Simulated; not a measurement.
A periodic structure is given below.

Space group Fd-3m:1 (No. 227). a = 5.880 Å, b = 5.880 Å, c = 5.880 Å, α = 90.00°, β = 90.00°, γ = 90.00°
```json
{"atom": "Si", "site": "8a", "symmetry": "-43m", "x": "0.0000", "y": "0.0000", "z": "0.0000"}
```

> What crystal do these data define?

The element is silicon. Its lattice is face-centred cubic, its space group Fd-3m (No. 227). Its structure type: diamond. The cell holds eight atoms. Neighbours within bonding distance: Si 4.

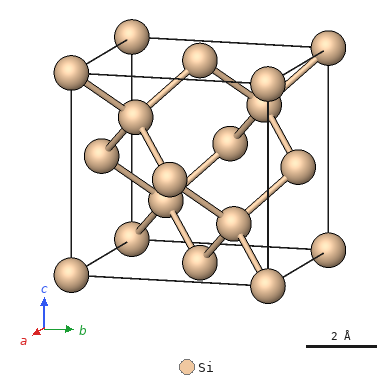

Drawn in the ball-and-stick manner and seen slightly off an axis. The conventional unit cell is outlined; an atom on or near a face, edge or corner is repeated at each equivalent position.

Its origin is a measured structure from the Crystallography Open Database. The cell was then strained or its atoms displaced on purpose. The program was used for an electronic-structure calculation on it.

At this level of theory the run's own cell isn't at rest (stretched, at -13 GPa), so its distances can differ from those at equilibrium, the more so the softer the solid.

Cost: the r2SCAN single point behind this (2 atoms in its input) needed 1.1 s of wall time on 2 threads of Arm Neoverse V2, with a peak memory of 0.42 GiB. The command was `dft run input.yaml --threads 2 --pin off --max-ram 5120MiB --backend cpu --events-out ev --progress --plain --runs-dir out`. The host was shared with other jobs. The program was a development build.
